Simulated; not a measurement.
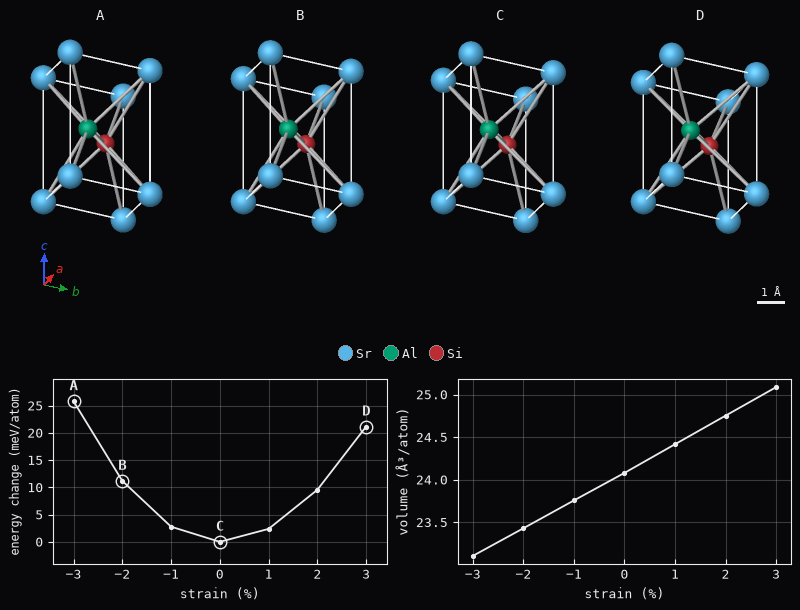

Members of a series of calculations on crystalline SrAlSi (set up in P-6m2), marked on the first curve. Style: ball-and-stick. Shown: the cell of the calculation, from a free direction.

These are results of DFT PBEsol, scalar-relativistic, plane waves, PAW, not measurements. Settings: plane-wave cutoff 420 eV; k-point mesh 12 × 12 × 10; occupations gaussian; smearing width 0.1 eV; no spin polarisation.

Question: Which kind of strain is it, and how does the structure respond?

Answer: Biaxial strain in the a–b plane, c and atoms relaxed. A (strain −3.0 %): energy change 25.8 meV/atom, volume 23.11 Å³ per atom. B (strain −2.0 %): energy change 11.2 meV/atom, volume 23.43 Å³ per atom. C (strain 0.0 %): energy change 0.0 meV/atom, volume 24.08 Å³ per atom. D (strain 3.0 %): energy change 21.2 meV/atom, volume 25.09 Å³ per atom. The rest compares A with D. Cell: a = b 4.115 → 4.369 Å (+6.2 %), c 4.728 → 4.552 Å (−3.7 %). Volume +8.6 %. Near-neighbour distances before and after: Al–Si 2.376 → 2.522 Å, Si–Sr 3.351 → 3.398 Å, Al–Sr 3.351 → 3.398 Å.

Wall-clock times with 3 atoms in the input, where recorded: PBEsol single point, 9.7 s; PBEsol cell relaxation (6 runs), 49 to 68 s each. They ran on one thread (processor not recorded). Each time covers all that its run computed. The program was a development build.
